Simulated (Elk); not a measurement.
A periodic structure is given below.

```yaml
crystal:
  lattice:
    - [2.79731, 0.00000, 0.00000]
    - [0.00000, 2.79731, 0.00000]
    - [0.00000, 0.00000, 3.95600]
  atoms:
    - { symbol: Al, position: [0.00000, 0.00000, 0.00000] }
    - { symbol: N, position: [0.00000, 0.00000, 0.47472] }
    - { symbol: Al, position: [0.50000, 0.50000, 0.50000] }
    - { symbol: N, position: [0.50000, 0.50000, 0.97472] }
```

Question: Before looking at a picture, describe the arrangement of atoms.

Answer: Its composition is AlN. Space group I4mm (No. 107), lattice body-centred tetragonal. One cell contains 2 Al, 2 N, 4 atoms in all. The coordination shell of Al holds six N in a distorted octahedral arrangement at 1.88 to 2.08 Å. About every N there are six Al in a distorted octahedral arrangement at 1.88 to 2.08 Å. The bonds build a three-dimensional framework.

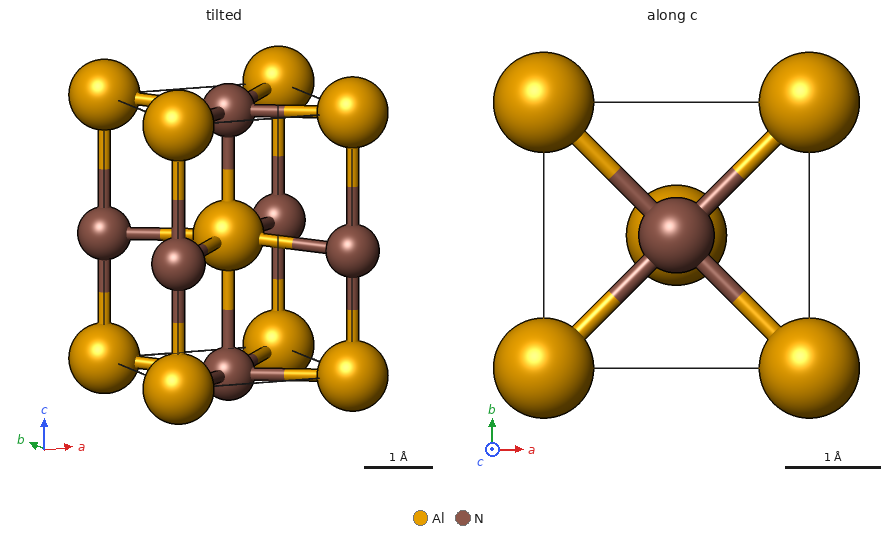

Ball-and-stick representation of a periodic structure, projected slightly off an axis and along the c axis. The wireframe shows the conventional unit cell.

Its origin is a structure as deposited in the Crystallography Open Database. The cell was then strained or its atoms displaced on purpose. It was run through Elk as a DFT input.

Timing: the Elk run behind this (2 atoms in its input) took 83 s of wall time on one thread (processor not recorded).
